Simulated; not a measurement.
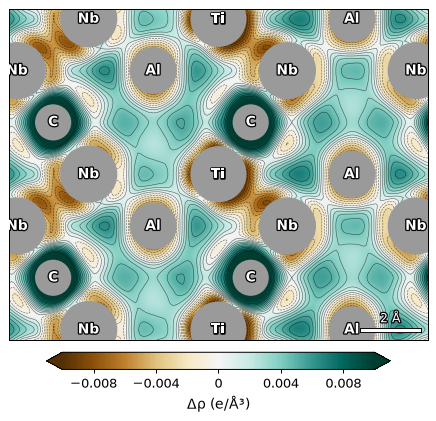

TiNb3Al2C2: difference of two self-consistent densities at the same geometry, ρ(r2SCAN) − ρ(PBE), on the (110) plane of the conventional cell. Grey discs cover the cores, where the PAW densities can't be compared. Cores are masked to 1.0 Å (Ti), 0.8 Å (Al), 1.0 Å (Nb) and 0.6 Å (C).

Space group P3m1. The cell comes from a database of computed structures, not from a measurement.

Both runs: unnamed code, scalar-relativistic, plane waves and PAW, same cutoff, k-points and PAW files (made with PBE).

> How does the change of level move the electrons?

Against PBE, and outside the masked cores, the largest gain lies at the edge of the masked core of C, and the largest loss lies at the edge of the masked core of Ti. Bader charges are Ti +1.35, Al −0.45 to −0.24, Nb +0.98 and C −1.85 to −1.75 e with PBE and Ti +1.45, Al −0.53 to −0.31, Nb +1.06 and C −1.95 to −1.84 e with r2SCAN. At this volume the pressure is −1 GPa with PBE and −3 GPa with r2SCAN.

Time and hardware: of two timed runs behind this (inputs of 8 atoms), the shorter took 81 s of wall time and the longer 99 s, on 2 threads of Intel Xeon Platinum 8259CL (Skylake/Cascade Lake). The hosts were shared, and the program was a development build.
